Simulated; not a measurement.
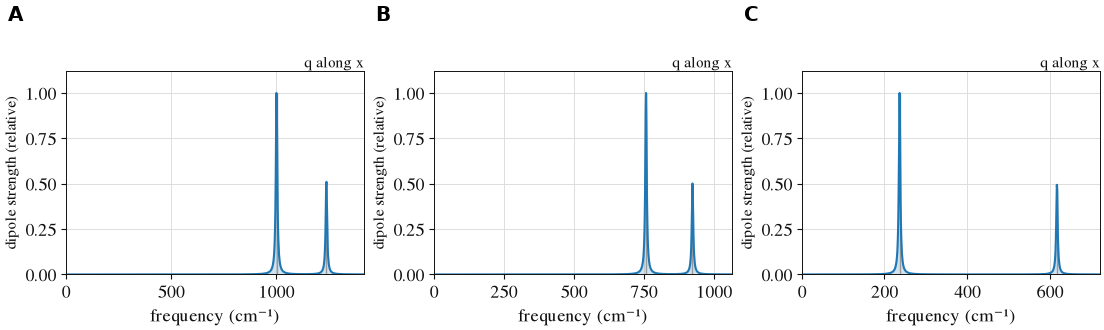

Each panel shows the polar optical modes, transverse and longitudinal, approaching the zone centre along x for one of these solids: BN, F-43m (No. 216), 6.1 Å³/atom; HfO₂, Fm-3m (No. 225), 10.8 Å³/atom; SiC, F-43m (No. 216), 10.7 Å³/atom.

Method: optical phonons of an insulator on the approach to the zone centre along x, y and z with the field of polar modes, imaginary frequencies are negative; plane waves with PAW datasets. Level: PBE, no spin polarisation.

**Which panel belongs to which solid?**

A is BN (strongest line at 1001.5, highest clear line at 1238.2 cm⁻¹); B is SiC (strongest line at 757.7, highest clear line at 923.7 cm⁻¹); C is HfO₂ (strongest line at 236.7, highest clear line at 617.5 cm⁻¹).

Timing: 3 timed runs behind this (PBE phonon) needed 13 to 25 s of wall time each, on one thread of Intel Xeon Platinum 8259CL (Skylake/Cascade Lake) or Intel Xeon Platinum 8488C (Sapphire Rapids). The hosts were shared with other jobs. The program was a development build.
